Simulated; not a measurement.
ZrSiS: geometry relaxation (part 2 of 2)

The same run, continued: ZrSiS (P4/nmm, 6 atoms in the cell); DFT PBE, scalar-relativistic, plane waves, PAW, no spin polarisation; cutoff 420 eV, 10×10×6 k-mesh, Gaussian smearing of 0.1 eV. The structure derives from an entry of the Crystallography Open Database.

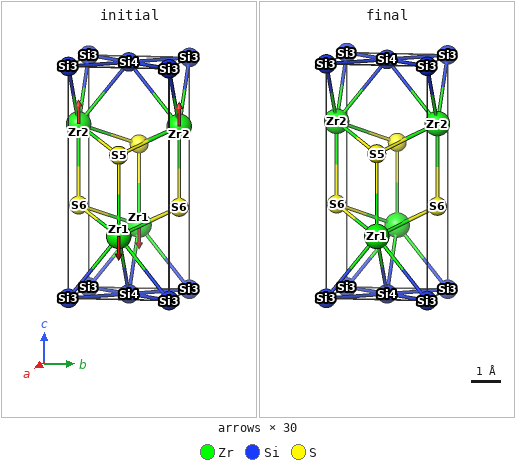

Figure 1. Before (left) and after (right) the relaxation, at one scale (ball-and-stick view of the cell of the calculation, seen slightly off an axis). The red arrows give the displacements (without the part carried along by the change of the cell), magnified 30 times. The largest moves relative to the cell, 0.029 Å, are those of Zr1 and Zr2. By element the largest moves are Zr 0.029 Å, S 0.001 Å. Si stays in place. The drawn cell changes as follows: a = b 3.544 → 3.552 Å (+0.2 %), c 8.055 → 8.145 Å (+1.1 %); the volume changes by +1.6 %. Among the contacts that change: Zr1–S5 2.815 → 2.874 Å, Zr1–S6 2.646 → 2.664 Å, Si3–Si4 2.506 → 2.512 Å. The space group stays P4/nmm (No. 129). The energy falls by 17.7 meV per cell of the calculation in 5 geometry steps. Largest force component: 0.3 eV/Å at the start, 0.00084 eV/Å at the end. The pressure goes from 1.89 to 0.00 GPa. A last SCF at the same geometry on a re-selected plane-wave basis shifts the energy by −0.3 meV per cell of the calculation. (Atoms are counted from 1 in the order of the input.)

```
basis re-selected at this cell: Δ(F+E_penalty+E_count) = -2.633e-4 eV, ΔP = +0.002 GPa vs the last step (what re-selecting the basis moved, of the pressure what is left beyond the Pulay correction that the steps carried, after the strain that the cell walked since its last selection, with what the two solves' SCF thresholds leave and, on support functions, any second-order correction that the steps lacked; it is no measure of the basis error at this ecutwfc). The dense FFT grid was sized anew with the basis: this SCF ran on 24×24×60 points, the steps before it on 24×24×54, so part of this shift can come from that change (see relax.cell in the input reference). This SCF's stress stands 1.58e-2 GPa from its target on what of the cell is left free (relax.cell.stress_tol is 5.00e-2 GPa) and its largest allowed force component is 8.38e-4 eV/Å (relax.f_tol is 5.00e-3 eV/Å): within both
SCF converged after 5 iterations
Free energy (F): -11450.803903 eV
Harris-Foulkes:  -11450.803903 eV  (|F-HF|=1.64e-11)
Internal energy: -11450.797326 eV  (E = F + TS)
E sigma→0 (E₀):  -11450.800615 eV
Entropy (-TS):   -0.006577 eV (-1.096 meV/atom)
Fermi energy:    12.645844 eV
--- Per-component energies (eV) ---
  E_band       = -136.334004
  E_kinetic    = 967.507798
  E_local      = -1615.314776  (includes V_loc(G=0)·N_el)
  E_nonlocal   = 265.353925
  E_hartree    = 539.210254
  E_xc         = -633.436745
  E_vxc        = -657.852901  (∫ρ·V_xc dr)
  E_paw        = -8133.392812  (= ΣΔE_a)
  E_vpaw       = -174.448560  (= ΣTr[D̂ρ^β])
  E_aug_tail   = 0.000064  (compensation charges beyond the density's cutoff)
  E_ewald      = -2840.725034
  E_smearing   = -0.006577  (= −TS)
  E_closure    = -0.000000  (closes the sum)
  Σ components = -11450.803903   (vs F -11450.803903, Δ=0.00e0)
--- Forces (eV/Å), atoms counted from 1 ---
  atom   1  Zr    -0.00000000     0.00000000     0.00027373
  atom   2  Zr     0.00000000     0.00000000    -0.00027373
  atom   3  Si    -0.00000000     0.00000000    -0.00000000
  atom   4  Si     0.00000000     0.00000000     0.00000000
  atom   5  S      0.00000000     0.00000000     0.00083832
  atom   6  S     -0.00000000     0.00000000    -0.00083832
  max |Σ_I F_I| component: 1.08e-19 eV/Å
--- Stress (GPa, compression-positive) ---
       -0.007080      -0.000000      -0.000000
       -0.000000      -0.007080       0.000000
       -0.000000       0.000000       0.015794
  P = ⅓ Tr σ = 0.0005 GPa (0.005 kbar)
--- Band table (eV; the first three rows and the last of 84) ---
  k-point 0: bands = ["-36.9407", "-36.9393", "-15.0492", "-14.9971", "-14.9159", "-14.9159", "-14.9109", "-14.9109", "-2.2654", "-0.8763", "0.9102", "6.7948", "7.4338", "8.6999", "8.6999", "9.4047", "10.0466", "10.0466", "10.3496", "10.3946", "10.3946", "11.2759", "12.8115", "13.3228", "13.8358", "13.8358", "13.8633", "14.0804"]
  k-point 1: bands = ["-36.9407", "-36.9394", "-15.0464", "-14.9999", "-14.9157", "-14.9157", "-14.9111", "-14.9111", "-2.2495", "-0.9073", "0.9246", "6.5717", "7.8138", "8.7096", "8.7096", "9.4309", "10.0043", "10.0043", "10.2932", "10.4199", "10.4199", "10.9852", "12.9256", "13.4169", "13.8751", "13.8818", "13.8818", "14.0670"]
  k-point 2: bands = ["-36.9405", "-36.9395", "-15.0394", "-15.0071", "-14.9153", "-14.9153", "-14.9115", "-14.9115", "-2.2159", "-0.9700", "0.9525", "6.3296", "8.5154", "8.7298", "8.7298", "9.4936", "9.9308", "9.9308", "10.1739", "10.2748", "10.4588", "10.4588", "13.2992", "13.6166", "13.9058", "13.9802", "13.9802", "14.0331"]
  k-point 83: bands = ["-36.9116", "-36.9116", "-15.1102", "-15.1102", "-15.1057", "-15.1057", "-14.9620", "-14.9620", "-0.8477", "-0.8477", "5.3385", "5.3385", "6.3729", "6.3729", "6.4295", "6.4295", "8.7165", "8.7165", "8.9075", "8.9075", "10.3864", "10.3864", "13.7332", "13.7332", "15.5302", "15.5302", "15.8303", "15.8303"]
--- Relaxed structure (6 steps of the walk, 6 accepted, 1 SCFs on fresh bases) ---
  F+E_penalty+E_count = -11450.80390348 eV   max|allowed force component| = 8.383e-4 eV/Å   (the final SCF, on the basis selected at the relaxed cell)
  cell:  # Å, volume = 102.7752 Å³
    - [3.5522408864572057, -8.711652519477637e-35, 0.0]
    - [-8.711652519477637e-35, 3.5522408864572057, 0.0]
    - [0.0, 0.0, 8.144855376959343]
  atoms:
    - { symbol: Zr, position: [1.31329872994803e-34, 0.5, 0.26897277041189677] }
    - { symbol: Zr, position: [0.5, 1.0419355494873248e-35, 0.7310272295881033] }
    - { symbol: Si, position: [3.1813529578913498e-34, 7.765869375635578e-36, -4.486663242232634e-21] }
    - { symbol: Si, position: [0.5, 0.5, -4.486663242232587e-21] }
    - { symbol: S, position: [-4.732404044123076e-34, 0.5, 0.6218853830751732] }
    - { symbol: S, position: [0.5, -4.4454737450961756e-35, 0.378114616924827] }
```

### Trajectory as extended XYZ (Å, eV, eV/Å), 7 frames, from step=1 to step=7
```
6
Lattice="3.5440 0.0000 0.0000 0.0000 3.5440 0.0000 0.0000 0.0000 8.0550" Properties=species:S:1:pos:R:3:forces:R:3 step=1 energy=-11450.78597 pressure_GPa=1.89
Zr    0.0000    1.7720    2.1950    0.0000   0.0000  -0.3042
Zr    1.7720    0.0000    5.8600    0.0000   0.0000   0.3042
Si    0.0000    0.0000    0.0000    0.0000   0.0000   0.0000
Si    1.7720    1.7720    0.0000    0.0000   0.0000   0.0000
S     0.0000    1.7720    5.0102    0.0000   0.0000  -0.1208
S     1.7720    0.0000    3.0448    0.0000   0.0000   0.1208
6
Lattice="3.5559 0.0000 0.0000 0.0000 3.5559 0.0000 0.0000 0.0000 8.1994" Properties=species:S:1:pos:R:3:forces:R:3 step=2 energy=-11450.79125 pressure_GPa=-1.08
Zr    0.0000    1.7779    2.1882    0.0000   0.0000   0.2467
Zr    1.7779    0.0000    6.0112    0.0000   0.0000  -0.2467
Si    0.0000    0.0000    0.0000    0.0000   0.0000   0.0000
Si    1.7779    1.7779    0.0000    0.0000   0.0000   0.0000
S     0.0000    1.7779    5.0790    0.0000   0.0000   0.2532
S     1.7779    0.0000    3.1204    0.0000   0.0000  -0.2532
6
Lattice="3.5564 0.0000 0.0000 0.0000 3.5564 0.0000 0.0000 0.0000 8.1441" Properties=species:S:1:pos:R:3:forces:R:3 step=3 energy=-11450.80306 pressure_GPa=-0.26
Zr    0.0000    1.7782    2.1898    0.0000   0.0000  -0.0044
Zr    1.7782    0.0000    5.9544    0.0000   0.0000   0.0044
Si    0.0000    0.0000    0.0000    0.0000   0.0000   0.0000
Si    1.7782    1.7782    0.0000    0.0000   0.0000   0.0000
S     0.0000    1.7782    5.0711    0.0000   0.0000  -0.0450
S     1.7782    0.0000    3.0730    0.0000   0.0000   0.0450
6
Lattice="3.5519 0.0000 0.0000 0.0000 3.5519 0.0000 0.0000 0.0000 8.1437" Properties=species:S:1:pos:R:3:forces:R:3 step=4 energy=-11450.80361 pressure_GPa=0.02
Zr    0.0000    1.7760    2.1919    0.0000   0.0000  -0.0160
Zr    1.7760    0.0000    5.9517    0.0000   0.0000   0.0160
Si    0.0000    0.0000    0.0000    0.0000   0.0000   0.0000
Si    1.7760    1.7760    0.0000    0.0000   0.0000   0.0000
S     0.0000    1.7760    5.0631    0.0000   0.0000   0.0063
S     1.7760    0.0000    3.0806    0.0000   0.0000  -0.0063
6
Lattice="3.5522 0.0000 0.0000 0.0000 3.5522 0.0000 0.0000 0.0000 8.1421" Properties=species:S:1:pos:R:3:forces:R:3 step=5 energy=-11450.80362 pressure_GPa=0.05
Zr    0.0000    1.7761    2.1894    0.0000   0.0000   0.0148
Zr    1.7761    0.0000    5.9527    0.0000   0.0000  -0.0148
Si    0.0000    0.0000    0.0000    0.0000   0.0000   0.0000
Si    1.7761    1.7761    0.0000    0.0000   0.0000   0.0000
S     0.0000    1.7761    5.0635    0.0000   0.0000   0.0026
S     1.7761    0.0000    3.0786    0.0000   0.0000  -0.0026
6
Lattice="3.5522 0.0000 0.0000 0.0000 3.5522 0.0000 0.0000 0.0000 8.1449" Properties=species:S:1:pos:R:3:forces:R:3 step=6 energy=-11450.80364 pressure_GPa=-0.00
Zr    0.0000    1.7761    2.1907    0.0000   0.0000   0.0003
Zr    1.7761    0.0000    5.9541    0.0000   0.0000  -0.0003
Si    0.0000    0.0000    0.0000    0.0000   0.0000   0.0000
Si    1.7761    1.7761    0.0000    0.0000   0.0000   0.0000
S     0.0000    1.7761    5.0652    0.0000   0.0000   0.0008
S     1.7761    0.0000    3.0797    0.0000   0.0000  -0.0008
6
Lattice="3.5522 0.0000 0.0000 0.0000 3.5522 0.0000 0.0000 0.0000 8.1449" Properties=species:S:1:pos:R:3:forces:R:3 step=7 energy=-11450.80390 pressure_GPa=0.00
Zr    0.0000    1.7761    2.1907    0.0000   0.0000   0.0003
Zr    1.7761    0.0000    5.9541    0.0000   0.0000  -0.0003
Si    0.0000    0.0000    0.0000    0.0000   0.0000   0.0000
Si    1.7761    1.7761    0.0000    0.0000   0.0000   0.0000
S     0.0000    1.7761    5.0652    0.0000   0.0000   0.0008
S     1.7761    0.0000    3.0797    0.0000   0.0000  -0.0008
```

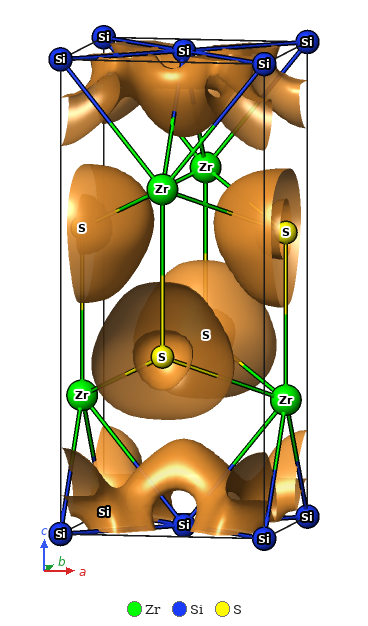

Figure 2. Isosurface of the electron localisation function at 0.65 (orange), seen slightly off an axis. Core shells and regions of very low density are left out. Sticks mark near contacts. The outline is the cell set on symmetry axes. Along the contacts the grid gives the following. Si–Si (2.51 Å): the ELF peaks at about 0.75 between the atoms (a covalent bond). Zr–S (2.66 Å): the ELF is about 0.35 at the midpoint (no shared pair; the contact is polar). The plotted fields are those of the smooth pseudo-waves, so they aren't physical inside the PAW spheres.

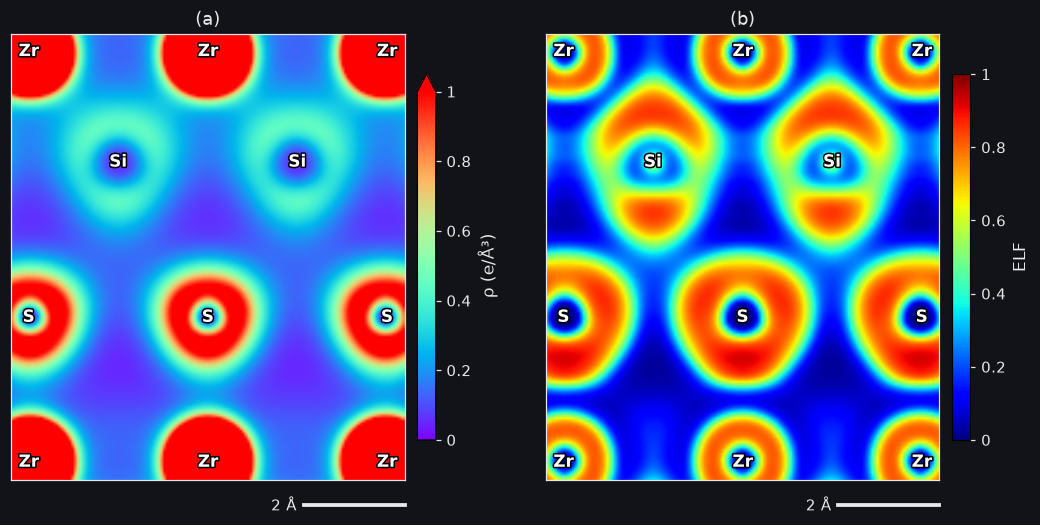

Figure 3. (a) valence charge density (pseudo); (b) electron localisation function on the (100) plane of the conventional cell. Atoms in the plane: Zr, Si and S. Zr–Si (2.82 Å): ρ at the midpoint is about 0.29 e/Å³; the ELF is about 0.45 at the midpoint; no shared pair; the contact is polar. Zr–S (2.87 Å): the density is about 0.24 e/Å³ at the midpoint; the ELF is about 0.35 at the midpoint; a polar contact without a shared pair, in a metal. Away from the nuclei the density in this plane falls to 0.05 e/Å³ at its lowest. The strong features right at Zr lie inside the PAW spheres (semicore, d or f shells) and say nothing about bonding.

The run was set up as follows.

### Input file
```yaml
crystal:
  lattice:
    - [3.544, 0.0, 0.0]
    - [0.0, 3.544, 0.0]
    - [0.0, 0.0, 8.055]
  atoms:
    - { symbol: Zr, position: [0.0, 0.5, 0.2725] }
    - { symbol: Zr, position: [0.5, 0.0, 0.7275] }
    - { symbol: Si, position: [0.0, 0.0, 0.0] }
    - { symbol: Si, position: [0.5, 0.5, 0.0] }
    - { symbol: S, position: [0.0, 0.5, 0.622] }
    - { symbol: S, position: [0.5, 0.0, 0.378] }
basis:
  ecutwfc: 420
kpoints:
  mp_grid: { grid: [10, 10, 6] }
hamiltonian:
  xc: pbe
scf:
  occupations: { method: gaussian, width: 0.1 }
output:
  forces: true
  stress: true
  eigenvalues: true
  write_density: true
  write_potential: true
  elf: true
  volumetric_format: npy
relax:
  adjacent_minimum: "off"
  f_tol: 0.005
  max_steps: 80
  cell: { stress_tol: 0.05 }
```

Run as:
```bash
dft run input.yaml --threads 8 --pin off --max-ram 22528MiB --backend cpu --events-out ev --progress --plain --runs-dir out
```

### Summary

```csv
quantity,value
outcome,converged
space group (tolerance 0.01 Å),P4/nmm (129)
electrons treated,44
free energy,−11450.8039 eV
Fermi energy,12.646 eV
gap on the k-point mesh,none (metallic)
pressure,0.00 GPa
final volume,102.78 Å³
largest force (length of the vector) at the end,0.001 eV/Å
final cell,"a = 3.552 Å, b = 3.552 Å, c = 8.145 Å, α = 90.00°, β = 90.00°, γ = 90.00°"
hardware,"8 threads of Arm Neoverse V1, 24 GiB of memory available, shared host"
wall time,15 s (CPU time 1.8 min)
peak memory,0.66 GiB
```
